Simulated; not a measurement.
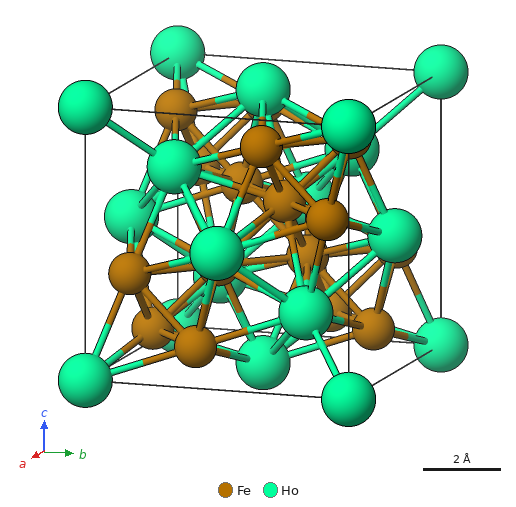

An orthographic ball-and-stick view of the structure, slightly off an axis. Thin lines show the conventional unit cell, with boundary atoms drawn in all their periodic places.

Bond cut-offs: Fe–Fe up to 2.88 Å, Fe–Ho up to 3.38 Å, Ho–Ho up to 3.46 Å (cut-off distances).

The composition is HoFe2.

Q: Name the structure type.

A: Cubic Laves phase (C15, MgCu₂ type).

Q: What is the coordination of Fe?

A: Six Fe and six Ho (about 2.6 Å to Fe, 3.0 Å to Ho).

Q: What is the topology of the bonding, in broad terms?

A: The bonds build a three-dimensional framework.

Note that this is a structure as deposited in the Crystallography Open Database, scaled to 97.9 % of the listed volume, and that it hasn't been relaxed. It went into a calculation with the program.

Cost: the run behind this (12 atoms in its input) needed 13 min (wall time) on 2 threads (processor not recorded). The program was a development build.
